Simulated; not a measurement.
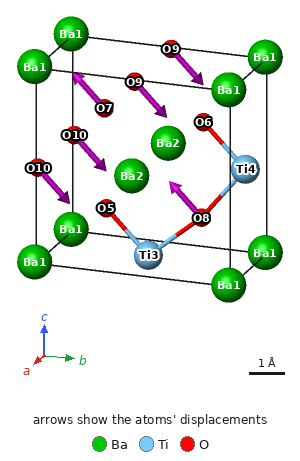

Normal modes of crystalline BaTiO$_{3}$, space group P4mm (No. 99), at the zone centre of a doubled cell. The levels lie at 129i, 128i, 65i, 88, 90, 98, 146, 159 (×2), 181, 194, 270, 273, 288 (×2), 308, 332, 338, 359, 367, 428, 447, 452 (×2), 547, 570, 744 cm⁻¹. One mode is drawn. The purple arrows give the relative displacements of the atoms. A ball-and-stick model of the cell of the calculation, seen slightly off an axis. Only the shorter bonds are drawn.

Computed with an electronic-structure code, DFT PBE, scalar-relativistic, plane waves, PAW. Settings: plane-wave cutoff 420 eV; k-point mesh 8 × 6 × 6; occupations gaussian; smearing width 0.05 eV; no spin polarisation.

Frequencies are those without the non-analytic (LO–TO) term.

Which of these frequencies is the drawn mode's?

The level at 270 cm⁻¹. This is a non-degenerate mode, level 11 of 24, counted from below (3 lower levels are imaginary, so the structure is unstable) (the three translations aside). The Ba and Ti atoms stay at rest; all motion is along [0 1 −1] of the drawn cell; atoms of one kind move against one another, with no net shift of their sublattice. It repeats in both halves of the doubled cell: it is a zone-centre mode of the crystal.

Time and hardware: the PBE phonon run behind this took 7.5 min on 2 threads of Arm Neoverse V2, with a peak memory of 0.85 GiB. The command was `dft run input.yaml --threads 2 --pin off --max-ram 5120MiB --backend cpu --events-out ev --progress --plain --runs-dir out`. The host was shared with other jobs. The program was a development build.
